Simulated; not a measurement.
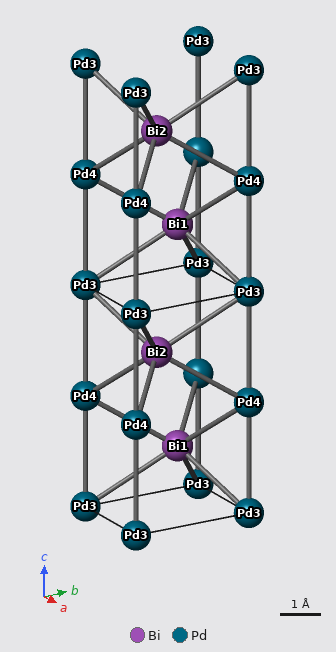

Reference structure: a symmetric starting cell of BiPd. The picture is a ball-and-stick view of the cell of the calculation, repeated 1 × 1 × 2 with one cell outlined, seen slightly off an axis.

Method: DFT PBEsol, scalar-relativistic, plane waves, PAW. Set-up: plane-wave cutoff 420 eV; k-point mesh 12 × 12 × 8; occupations gaussian; smearing width 0.1 eV; no spin polarisation.

Now this is done to it. The cell is strained by −2.0 % along c and +1.0 % across it (volume +0.1 %) and the Pd atoms are displaced by 0.04 Å relative to the cell: Pd3 0.04 Å along −c. No relaxation follows. The starting cell wasn't computed here and needn't be at equilibrium, so the pressure needn't be due to the change alone.

The input:
```yaml
crystal:
  lattice:
    - [4.2739085121, 0.0, 0.0]
    - [-2.1369542561, 3.701313345, 0.0]
    - [0.0, 0.0, 5.5783622]
  atoms:
    - { symbol: Bi, position: [0.3333333333, 0.6666666667, 0.25] }
    - { symbol: Bi, position: [0.6666666667, 0.3333333333, 0.75] }
    - { symbol: Pd, position: [0.0, 0.0, -0.0074563105] }
    - { symbol: Pd, position: [0.0, 0.0, 0.5074563105] }
basis:
  ecutwfc: 420
kpoints:
  mp_grid: { grid: [12, 12, 8] }
hamiltonian:
  xc: pbesol
scf:
  occupations: { method: gaussian, width: 0.1 }
output:
  forces: true
  stress: true
  eigenvalues: true
  populations: true
```

### What does the calculation give for the changed structure?

The pressure is 0.5 GPa (not all of it need come from the change, since the unchanged cell can be under pressure at this level too). The principal stresses (compression positive) are 1.2 GPa along c and 0.1 GPa across it. The largest forces, 0.63 eV/Å, act on Pd3 and Pd4; on Pd3 it points along +c. The forces point straight back along the displacements (cosine −1.00). Near-neighbour distances before and after: Pd–Pd 2.845 → 2.706 to 2.872 Å, Bi–Pd 2.826 → 2.814 to 2.855 Å. The space group (tolerance 0.01 Å) goes from P6_3/mmc (No. 194) to P-6m2 (No. 187).

Drawn alike, the variant:

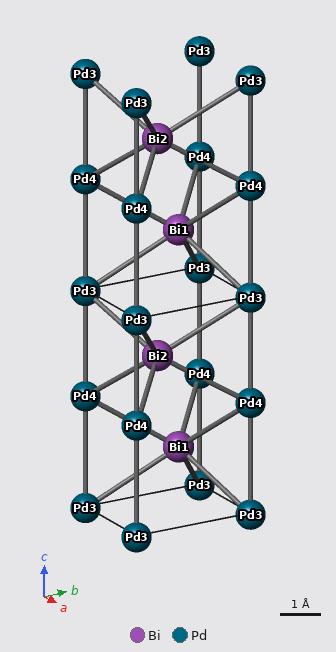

The PBEsol single point behind this (4 atoms in its input) needed 20 s of wall time on one thread (processor not recorded). The program was a development build.
